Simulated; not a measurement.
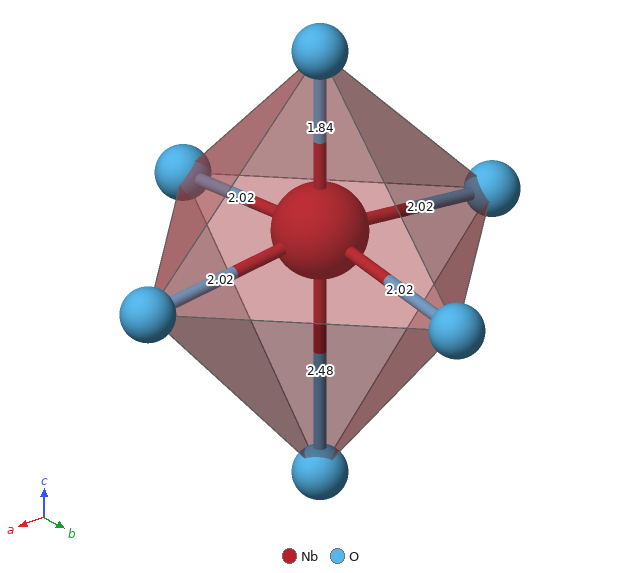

Coordination of Nb in RbNbO3 (P4mm); bond lengths in Å. The shape measure S (0 to 100) is the computed least-squares distance from an ideal polyhedron; S = 0 means ideal. Origin: a calculation's input that goes back to an entry of the Crystallography Open Database (an earlier step may have relaxed or displaced it).

> What geometry does the central atom have?

NbO6: a slightly distorted octahedron (coordination number 6, S = 0.39; next best trigonal prism, S = 17.1).

> Does the central atom sit at the centroid of its ligands?

No, it is displaced by 0.25 Å; the site symmetry is 4mm.

The PBEsol single point behind this (5 atoms in its input) took 8.1 s on one thread (processor not recorded). The program was a development build.
